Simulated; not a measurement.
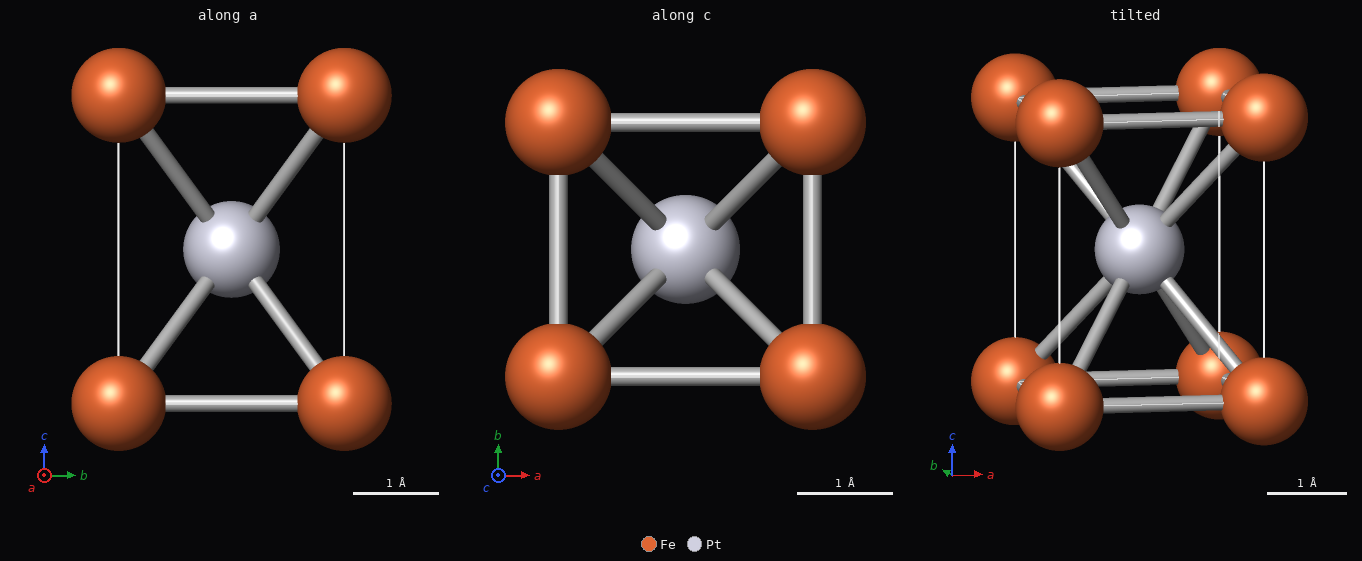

An orthographic ball-and-stick view of the structure, along the a axis, along the c axis and slightly off an axis. The wireframe shows the conventional unit cell.

Bonds are drawn for Fe–Fe up to 3.00 Å, Fe–Pt up to 2.95 Å, Pt–Pt up to 3.00 Å (cut-off distances).

> What composition does the cell have?

FePt. The cell holds 1 Fe, 1 Pt, counting shared atoms by their share.

> Identify the Bravais lattice.

Primitive tetragonal.

> What space-group symmetry does the structure have?

P4/mmm (No. 123), with Fe on 1a and Pt on 1d.

> What is the name of this structure type?

CuAu (L1₀) type.

> How far does the bonding extend?

The bonds build a three-dimensional framework.

The initial geometry was a structure based on an entry of the Crystallography Open Database. It was relaxed at fixed volume with DFT r2SCAN, scalar-relativistic, plane waves, PAW.

At this level of theory the cell isn't at rest (compressed, at 16 GPa), so its distances can differ from those at equilibrium, the more so the softer the solid.

Time and hardware: a run of the r2SCAN fixed-volume relaxation behind this (2 atoms in its input) took 3.1 min on one thread of Intel Xeon Platinum 8259CL (Skylake/Cascade Lake), with a peak memory of 0.77 GiB. The host was shared, and the program was a development build.
